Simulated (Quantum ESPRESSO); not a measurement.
# Run report: Ni3Ge, single-point calculation (part 1 of 3)

System: Ni3Ge (4 atoms in the cell).
Method: Kohn-Sham DFT of a periodic cell, PBEsol, GBRV 1.5 PBEsol, spin-polarised (Quantum ESPRESSO 7.5).

The structure derives from a Materials Project entry.

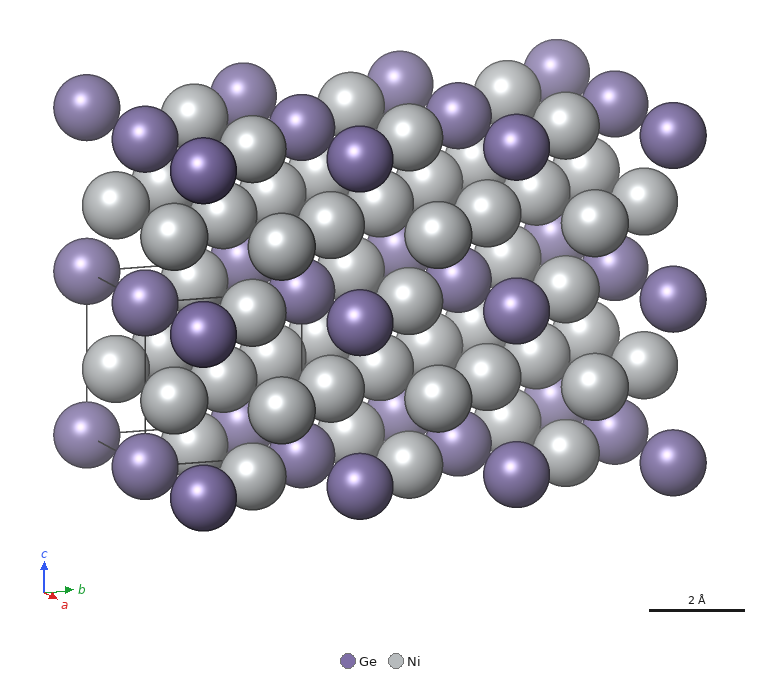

Figure 1. The structure (spheres-only view of the cell of the calculation, repeated 2 × 3 × 2, seen slightly off an axis). An atom can appear more than once, as a periodic image.

Input
```
&CONTROL
  calculation = 'scf'
  prefix = 'pwscf'
  outdir = './tmp'
  pseudo_dir = './pseudo'
  tstress = .true.
  disk_io = 'nowf'
/
&SYSTEM
  ibrav = 0
  nat = 4
  ntyp = 2
  ecutwfc = 45
  ecutrho = 360
  nbnd = 48
  occupations = 'smearing'
  smearing = 'fd'
  degauss = 0.00367493
  nspin = 2
  starting_magnetization(1) = 0
  starting_magnetization(2) = 0.0556
/
&ELECTRONS
  conv_thr = 8d-10
  electron_maxstep = 120
  mixing_beta = 0.3
/
ATOMIC_SPECIES
Ge    72.6300 ge_pbesol_v1.4.uspp.F.UPF
Ni    58.6934 ni_pbesol_v1.4.uspp.F.UPF
CELL_PARAMETERS angstrom
   3.5303341067    0.0000000000    0.0000000000
   0.0000000000    3.5303341067    0.0000000000
   0.0000000000    0.0000000000    3.5303341067
ATOMIC_POSITIONS crystal
Ge     0.0000000000    0.0000000000    0.0000000000
Ni     0.5000000000    0.5000000000    0.0000000000
Ni     0.0000000000    0.5000000000    0.5000000000
Ni     0.5000000000    0.0000000000    0.5000000000
K_POINTS automatic
8 8 8 0 0 0
```

Hardware: 2 threads of AMD EPYC (Zen 3), 128 GiB of memory available, shared host.

Launched with:
```bash
OMP_NUM_THREADS=1 mpirun -n 2 pw.x -nk 2 -in pw.in > pw.out
```

Log
```
This program is part of the open-source Quantum ESPRESSO suite
     for quantum simulation of materials; please cite
         "P. Giannozzi et al., J. Phys.:Condens. Matter 21 395502 (2009);
         "P. Giannozzi et al., J. Phys.:Condens. Matter 29 465901 (2017);
         "P. Giannozzi et al., J. Chem. Phys. 152 154105 (2020);
          URL
     in publications or presentations arising from this work. More details at

     Message from routine setup:
     using ibrav=0 with symmetry is DISCOURAGED, use correct ibrav instead

     K-points division:     npool     =       2
     Subspace diagonalization in iterative solution of the eigenvalue problem:
     a serial algorithm will be used

     G-vector sticks info
     --------------------
     sticks:   dense  smooth     PW     G-vecs:    dense   smooth      PW
     Sum        1281     641    193                34265    12053    2103

     Using Slab Decomposition

     bravais-lattice index     =            0
     lattice parameter (alat)  =       6.6714  a.u.
     unit-cell volume          =     296.9231 (a.u.)^3
     number of atoms/cell      =            4
     number of atomic types    =            2
     number of electrons       =        68.00
     number of Kohn-Sham states=           48
     kinetic-energy cutoff     =      45.0000  Ry
     charge density cutoff     =     360.0000  Ry
     scf convergence threshold =      8.0E-10
     mixing beta               =       0.3000
     number of iterations used =            8  plain     mixing
     Exchange-correlation= SLA  PW   PSX  PSC
                           (   1   4  10   8   0   0   0)

     celldm(1)=   6.671365  celldm(2)=   0.000000  celldm(3)=   0.000000
     celldm(4)=   0.000000  celldm(5)=   0.000000  celldm(6)=   0.000000

     crystal axes: (cart. coord. in units of alat)
               a(1) = (   1.000000   0.000000   0.000000 )
               a(2) = (   0.000000   1.000000   0.000000 )
               a(3) = (   0.000000   0.000000   1.000000 )

     reciprocal axes: (cart. coord. in units 2 pi/alat)
               b(1) = (  1.000000  0.000000  0.000000 )
               b(2) = (  0.000000  1.000000  0.000000 )
               b(3) = (  0.000000  0.000000  1.000000 )

     PseudoPot. # 1 for Ge read from file:
     ge_pbesol_v1.4.uspp.F.UPF
     Pseudo is Ultrasoft + core correction, Zval = 14.0
     Generated by new atomic code, or converted to UPF format
     Using radial grid of  873 points,  6 beta functions with:
                l(1) =   0
                l(2) =   0
                l(3) =   1
                l(4) =   1
                l(5) =   2
                l(6) =   2
     Q(r) pseudized with  8 coefficients,  rinner =    1.400   1.400   1.400
                                                       1.400   1.400

     PseudoPot. # 2 for Ni read from file:
     ni_pbesol_v1.4.uspp.F.UPF
     Pseudo is Ultrasoft + core correction, Zval = 18.0
     Generated by new atomic code, or converted to UPF format
     Using radial grid of  865 points,  6 beta functions with:
                l(1) =   0
                l(2) =   0
                l(3) =   1
                l(4) =   1
                l(5) =   2
                l(6) =   2
     Q(r) pseudized with 10 coefficients,  rinner =    0.980   0.980   0.980
                                                       0.980   0.980

     atomic species   valence    mass     pseudopotential
     Ge               14.00    72.63000     Ge( 1.00)
     Ni               18.00    58.69340     Ni( 1.00)

     Starting magnetic structure
     atomic species   magnetization
     Ge              0.000
     Ni              0.056

     48 Sym. Ops., with inversion, found

   Cartesian axes

     site n.     atom                  positions (alat units)
         1        Ge     tau(   1) = (   0.0000000   0.0000000   0.0000000  )
         2        Ni     tau(   2) = (   0.5000000   0.5000000   0.0000000  )
         3        Ni     tau(   3) = (   0.0000000   0.5000000   0.5000000  )
         4        Ni     tau(   4) = (   0.5000000   0.0000000   0.5000000  )

     number of k points=    35  Fermi-Dirac smearing, width (Ry)=  0.0037
                       cart. coord. in units 2pi/alat
        k(    1) = (   0.0000000   0.0000000   0.0000000), wk =   0.0019531
        k(    2) = (   0.0000000   0.0000000   0.1250000), wk =   0.0117188
        k(    3) = (   0.0000000   0.0000000   0.2500000), wk =   0.0117188
        k(    4) = (   0.0000000   0.0000000   0.3750000), wk =   0.0117188
        k(    5) = (   0.0000000   0.0000000  -0.5000000), wk =   0.0058594
        k(    6) = (   0.0000000   0.1250000   0.1250000), wk =   0.0234375
        k(    7) = (   0.0000000   0.1250000   0.2500000), wk =   0.0468750
        k(    8) = (   0.0000000   0.1250000   0.3750000), wk =   0.0468750
        k(    9) = (   0.0000000   0.1250000  -0.5000000), wk =   0.0234375
        k(   10) = (   0.0000000   0.2500000   0.2500000), wk =   0.0234375
        k(   11) = (   0.0000000   0.2500000   0.3750000), wk =   0.0468750
        k(   12) = (   0.0000000   0.2500000  -0.5000000), wk =   0.0234375
        k(   13) = (   0.0000000   0.3750000   0.3750000), wk =   0.0234375
        k(   14) = (   0.0000000   0.3750000  -0.5000000), wk =   0.0234375
        k(   15) = (   0.0000000  -0.5000000  -0.5000000), wk =   0.0058594
        k(   16) = (   0.1250000   0.1250000   0.1250000), wk =   0.0156250
        k(   17) = (   0.1250000   0.1250000   0.2500000), wk =   0.0468750
        k(   18) = (   0.1250000   0.1250000   0.3750000), wk =   0.0468750
        k(   19) = (   0.1250000   0.1250000  -0.5000000), wk =   0.0234375
        k(   20) = (   0.1250000   0.2500000   0.2500000), wk =   0.0468750
        k(   21) = (   0.1250000   0.2500000   0.3750000), wk =   0.0937500
        k(   22) = (   0.1250000   0.2500000  -0.5000000), wk =   0.0468750
        k(   23) = (   0.1250000   0.3750000   0.3750000), wk =   0.0468750
        k(   24) = (   0.1250000   0.3750000  -0.5000000), wk =   0.0468750
        k(   25) = (   0.1250000  -0.5000000  -0.5000000), wk =   0.0117188
        k(   26) = (   0.2500000   0.2500000   0.2500000), wk =   0.0156250
        k(   27) = (   0.2500000   0.2500000   0.3750000), wk =   0.0468750
        k(   28) = (   0.2500000   0.2500000  -0.5000000), wk =   0.0234375
        k(   29) = (   0.2500000   0.3750000   0.3750000), wk =   0.0468750
        k(   30) = (   0.2500000   0.3750000  -0.5000000), wk =   0.0468750
        k(   31) = (   0.2500000  -0.5000000  -0.5000000), wk =   0.0117188
        k(   32) = (   0.3750000   0.3750000   0.3750000), wk =   0.0156250
        k(   33) = (   0.3750000   0.3750000  -0.5000000), wk =   0.0234375
        k(   34) = (   0.3750000  -0.5000000  -0.5000000), wk =   0.0117188
        k(   35) = (  -0.5000000  -0.5000000  -0.5000000), wk =   0.0019531

     Dense  grid:    34265 G-vectors     FFT dimensions: (  45,  45,  45)

     Smooth grid:    12053 G-vectors     FFT dimensions: (  30,  30,  30)

     Check: negative core charge=   -0.000006
     Generating pointlists ...
     new r_m :   0.2917 (alat units)  1.9459 (a.u.) for type    1
     new r_m :   0.2917 (alat units)  1.9459 (a.u.) for type    2

     Initial potential from superposition of free atoms

     starting charge      61.9992, renormalised to      68.0000
     Starting wfcs are   48 randomized atomic wfcs

     Self-consistent Calculation

     iteration #  1     ecut=    45.00 Ry     beta= 0.30
     Davidson diagonalization with overlap
     ethr =  1.00E-02,  avg # of iterations =  6.2

     total energy              =   -1221.92960864 Ry
     estimated scf accuracy    <      82.67603669 Ry

     total magnetization       =     1.02 Bohr mag/cell
     absolute magnetization    =     1.07 Bohr mag/cell

     iteration #  2     ecut=    45.00 Ry     beta= 0.30
     Davidson diagonalization with overlap
     ethr =  1.00E-02,  avg # of iterations =  3.1

     total energy              =   -1240.41350555 Ry
     estimated scf accuracy    <      19.54415800 Ry

     total magnetization       =     0.05 Bohr mag/cell
     absolute magnetization    =     0.23 Bohr mag/cell

     iteration #  3     ecut=    45.00 Ry     beta= 0.30
     Davidson diagonalization with overlap
     ethr =  1.00E-02,  avg # of iterations =  2.0

     total energy              =   -1242.42785480 Ry
     estimated scf accuracy    <       0.56220358 Ry

     total magnetization       =     0.33 Bohr mag/cell
     absolute magnetization    =     0.71 Bohr mag/cell

     iteration #  4     ecut=    45.00 Ry     beta= 0.30
     Davidson diagonalization with overlap
     ethr =  8.27E-04,  avg # of iterations =  2.8

     total energy              =   -1242.53361054 Ry
     estimated scf accuracy    <       0.10045211 Ry

     total magnetization       =     0.45 Bohr mag/cell
     absolute magnetization    =     0.73 Bohr mag/cell

     iteration #  5     ecut=    45.00 Ry     beta= 0.30
     Davidson diagonalization with overlap
     ethr =  1.48E-04,  avg # of iterations =  2.3

     total energy              =   -1242.54870609 Ry
     estimated scf accuracy    <       0.01433321 Ry

     total magnetization       =     0.29 Bohr mag/cell
     absolute magnetization    =     0.56 Bohr mag/cell

     iteration #  6     ecut=    45.00 Ry     beta= 0.30
     Davidson diagonalization with overlap
     ethr =  2.11E-05,  avg # of iterations =  2.5

     total energy              =   -1242.54783473 Ry
     estimated scf accuracy    <       0.01989884 Ry

     total magnetization       =     0.21 Bohr mag/cell
     absolute magnetization    =     0.38 Bohr mag/cell

     iteration #  7     ecut=    45.00 Ry     beta= 0.30
     Davidson diagonalization with overlap
     ethr =  2.11E-05,  avg # of iterations =  2.0

     total energy              =   -1242.55247864 Ry
     estimated scf accuracy    <       0.00672757 Ry

     total magnetization       =     0.15 Bohr mag/cell
     absolute magnetization    =     0.28 Bohr mag/cell

     iteration #  8     ecut=    45.00 Ry     beta= 0.30
     Davidson diagonalization with overlap
     ethr =  9.89E-06,  avg # of iterations =  1.4

     total energy              =   -1242.55332555 Ry
     estimated scf accuracy    <       0.00019004 Ry

     total magnetization       =     0.10 Bohr mag/cell
     absolute magnetization    =     0.18 Bohr mag/cell

     iteration #  9     ecut=    45.00 Ry     beta= 0.30
     Davidson diagonalization with overlap
     ethr =  2.79E-07,  avg # of iterations =  1.8

     total energy              =   -1242.55336311 Ry
     estimated scf accuracy    <       0.00022686 Ry

     total magnetization       =     0.08 Bohr mag/cell
     absolute magnetization    =     0.13 Bohr mag/cell

     iteration # 10     ecut=    45.00 Ry     beta= 0.30
     Davidson diagonalization with overlap
     ethr =  2.79E-07,  avg # of iterations =  1.3

     total energy              =   -1242.55337453 Ry
     estimated scf accuracy    <       0.00006414 Ry

     total magnetization       =     0.05 Bohr mag/cell
     absolute magnetization    =     0.08 Bohr mag/cell

     iteration # 11     ecut=    45.00 Ry     beta= 0.30
     Davidson diagonalization with overlap
     ethr =  9.43E-08,  avg # of iterations =  1.5

     total energy              =   -1242.55342679 Ry
     estimated scf accuracy    <       0.00000475 Ry

     total magnetization       =     0.01 Bohr mag/cell
     absolute magnetization    =     0.01 Bohr mag/cell

     iteration # 12     ecut=    45.00 Ry     beta= 0.30
     Davidson diagonalization with overlap
     ethr =  6.99E-09,  avg # of iterations =  1.9

     total energy              =   -1242.55342780 Ry
     estimated scf accuracy    <       0.00000317 Ry

     total magnetization       =     0.01 Bohr mag/cell
     absolute magnetization    =     0.02 Bohr mag/cell

     iteration # 13     ecut=    45.00 Ry     beta= 0.30
     Davidson diagonalization with overlap
     ethr =  4.66E-09,  avg # of iterations =  1.5

     total energy              =   -1242.55342913 Ry
     estimated scf accuracy    <       0.00000014 Ry

     total magnetization       =     0.00 Bohr mag/cell
     absolute magnetization    =     0.00 Bohr mag/cell

     iteration # 14     ecut=    45.00 Ry     beta= 0.30
     Davidson diagonalization with overlap
     ethr =  1.99E-10,  avg # of iterations =  2.1

     total energy              =   -1242.55342949 Ry
     estimated scf accuracy    <          2.5E-09 Ry

     total magnetization       =    -0.00 Bohr mag/cell
     absolute magnetization    =     0.00 Bohr mag/cell

     iteration # 15     ecut=    45.00 Ry     beta= 0.30
     Davidson diagonalization with overlap
     ethr =  3.65E-12,  avg # of iterations =  2.4

     Magnetic moment per site  (integrated on atomic sphere of radius R)
     atom   1 (R=0.292)  charge= 11.9790  magn=  0.0000
     atom   2 (R=0.292)  charge= 16.8129  magn=  0.0000
     atom   3 (R=0.292)  charge= 16.8129  magn=  0.0000
     atom   4 (R=0.292)  charge= 16.8129  magn=  0.0000

     End of self-consistent calculation

 ------ SPIN UP ------------

          k = 0.0000 0.0000 0.0000 (  1503 PWs)   bands (ev):

   -84.5645 -84.5312 -84.5312 -45.1899 -45.1899 -45.1899 -45.1372 -45.1372
   -45.1372 -44.9820 -44.9820 -44.9820  -6.3482  -6.3482  -6.3335  -6.3335
    -6.3335   5.6688  13.3500  14.4374  14.4374  14.8593  14.8593  14.8593
    16.8193  16.8193  16.8193  17.2757  17.2757  17.2757  17.6826  17.6826
    17.9959  18.3114  18.3114  18.3114  22.2055  25.1207  25.1207  28.7444
    28.7444  28.7444  31.7307  31.7307  31.7307  34.4637  34.4637  34.4637

          k = 0.0000 0.0000 0.1250 (  1486 PWs)   bands (ev):

   -84.5634 -84.5323 -84.5312 -45.1873 -45.1873 -45.1863 -45.1381 -45.1381
   -45.1374 -44.9861 -44.9838 -44.9838  -6.3475  -6.3443  -6.3335  -6.3335
    -6.3332   5.8464  13.3424  14.1276  14.5596  14.8280  14.8280  14.9025
    16.4221  16.4221  16.7686  16.7836  17.5114  17.5114  17.6621  17.6817
    17.9208  18.3116  18.6612  18.6612  22.6569  25.1129  25.7707  28.2596
    28.3071  28.3071  31.0299  31.1701  31.1701  34.4763  36.0149  36.0149

          k = 0.0000 0.0000 0.2500 (  1514 PWs)   bands (ev):

   -84.5603 -84.5354 -84.5312 -45.1801 -45.1801 -45.1770 -45.1408 -45.1408
   -45.1380 -44.9968 -44.9883 -44.9883  -6.3459  -6.3349  -6.3336  -6.3336
    -6.3328   6.3572  12.5308  13.9776  14.7172  14.7172  14.8951  15.0181
    16.1267  16.1267  16.3797  16.6346  17.3838  17.3838  17.4548  17.6206
    17.7582  18.3120  19.6939  19.6939  22.9717  25.0911  26.6398  26.8206
    26.8206  28.6543  29.7528  31.5047  31.5047  34.5096  37.6494  38.4536

          k = 0.0000 0.0000 0.3750 (  1518 PWs)   bands (ev):

   -84.5560 -84.5396 -84.5312 -45.1711 -45.1711 -45.1664 -45.1452 -45.1452
   -45.1385 -45.0087 -44.9929 -44.9929  -6.3442  -6.3337  -6.3337  -6.3324
    -6.3254   7.0908  11.1395  14.2612  14.5719  14.5719  15.1566  15.3287
    16.0996  16.0996  16.3167  16.4777  17.1144  17.1144  17.1639  17.3255
    17.7323  18.3125  20.9939  20.9939  22.9358  25.0636  25.0702  25.0702
    26.0930  28.7739  31.6848  32.6547  32.6547  34.5483  36.9209  36.9209

          k = 0.0000 0.0000-0.5000 (  1510 PWs)   bands (ev):

   -84.5534 -84.5423 -84.5311 -45.1659 -45.1659 -45.1615 -45.1484 -45.1484
   -45.1387 -45.0142 -44.9949 -44.9949  -6.3435  -6.3337  -6.3337  -6.3322
    -6.3214   7.5635  10.4033  14.4184  14.5070  14.5070  15.2247  15.5695
    16.1446  16.1446  16.3335  16.4020  16.9717  16.9717  17.0078  17.1303
    17.7331  18.3127  21.8921  21.8921  22.8763  24.0064  24.0064  25.0499
    25.8603  28.4217  33.6469  33.6469  34.5663  34.7705  35.6251  35.6251

          k = 0.0000 0.1250 0.1250 (  1498 PWs)   bands (ev):
```

The PBEsol single point behind this (4 atoms in its input) took 45 s of wall time on 2 MPI ranks of AMD EPYC 7R43 (Zen 3). The machine was shared with other jobs.
